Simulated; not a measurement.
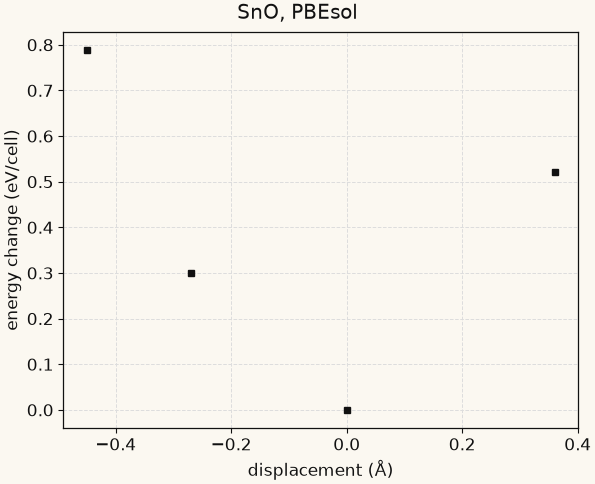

Method: one atom of a crystal moved along a line, all else fixed, by plane-wave density functional theory with PAW datasets, free energies less that of the undisturbed cell; scalar-relativistic. Level: PBEsol, no spin polarisation.

```
       setting                              value
   wave cutoff                             420 eV
        k mesh                            10×10×4
   occupations                           Gaussian
smearing width                            0.15 eV
       k shift             (0, 0, 0) (mesh steps)
         start                            relaxed
    moved atom                                  5
     direction  (0, 0, 1) (Cartesian unit vector)
```

The given structure:
```
CELL_PARAMETERS angstrom
2.69103 -2.69103 0.00000
2.69103 2.69103 0.00000
0.00000 0.00000 9.50277
ATOMIC_POSITIONS crystal
Sn 0.75001 0.24999 0.87123
Sn 0.24999 0.75001 0.12877
Sn 0.74999 0.25001 0.37123
Sn 0.25001 0.74999 0.62877
O 0.25000 0.25000 0.25000
O 0.75000 0.75000 0.75000
O 0.25000 0.25000 0.75000
O 0.75000 0.75000 0.25000
```

Figure. Energy change against displacement for SnO, space group P4/nmm (No. 129).

The energy rises on both sides of the starting structure, which is therefore a minimum along this path. The energy change is 0.7888 eV/cell at displacement −0.45 Å and 0.5210 eV/cell at 0.36 Å; the lowest computed point is at displacement 0.00 Å (0.0000 eV/cell).

Timing: 4 of the runs behind this (PBEsol single point; inputs of 8 atoms) took 41 s to 2.3 min of wall time each, on 2 threads of Intel Xeon at 2.5 GHz (Skylake/Cascade Lake). Launch command: `dft run input.yaml --threads 2 --pin off --max-ram 5120MiB --backend cpu --events-out ev --progress --plain --runs-dir out`. The hosts were shared, and the program was a development build.
